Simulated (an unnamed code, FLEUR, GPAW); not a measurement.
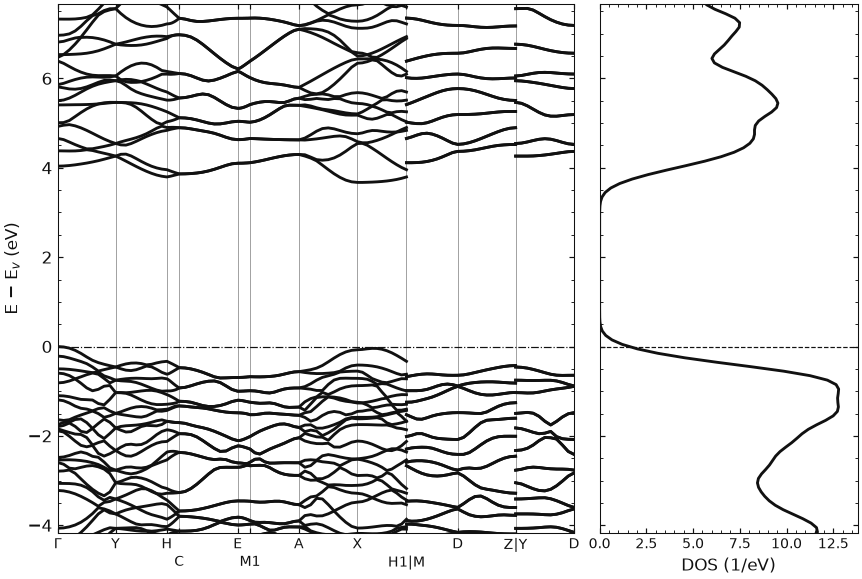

Band structure and density of states. Energies are counted from the top of the valence band. The DOS curve is built from the levels of the k mesh with Gaussians 0.55 eV wide, which also blur the band edges; ripples of that width can come from the mesh.

Q: Which system does the plot belong to?
A. monoclinic ZrO₂, space group P2_1/c (No. 14), 12 atoms in the cell (a = 5.15 Å, b = 5.20 Å, c = 5.32 Å, α = 90.00°, β = 99.16°, γ = 90.00°); PBE
B. CdI2-type SnS₂, space group P-3m1, 3 atoms in the cell (a = 3.639 Å, c = 5.868 Å (hexagonal axes)); vdW-DF2+SOC
C. rocksalt MgSe, space group Fm-3m, 2 atoms in the primitive cell (cubic a = 5.451 Å); LDA

A: A. A wide-gap semiconductor or insulator. The gap along this path is 3.67 eV, from the valence-band top at Γ to the conduction-band bottom at X; the smallest direct gap, between X and H1, is only slightly larger at 3.72 eV. At X the top valence band lies only 0.07 eV lower. The top valence level at Γ is a single band, not degenerate (spin aside). The top valence band spans 0.7 eV and the lowest conduction band 0.8 eV.

unnamed code; PBE, unnamed-code PAW, no spin polarisation, no spin-orbit coupling, 5×5×5 k mesh, 420 eV cutoff.

LDA, GGA and most meta-GGA functionals understate gaps. The cell is at 5 GPa in this functional. In reduced coordinates of the cell that was run, Y is (0, 0, 0.5), H is (−0.434, 0, 0.571), C is (−0.5, 0, 0.5), E is (−0.5, 0.5, 0.5), M1 is (−0.566, 0.5, 0.429), A is (−0.5, 0.5, 0), X is (−0.5, 0, 0), H1 is (−0.566, 0, 0.429), M is (−0.434, 0.5, 0.571), D is (0, 0.5, 0.5) and Z is (0, 0.5, 0).

Wall times: PBE band structure in the unnamed code (12 atoms), 34 s on 2 threads of Arm Neoverse V1. Each time covers all that its run computed. The hosts were shared, so the times are rough. The unnamed code was a development build.
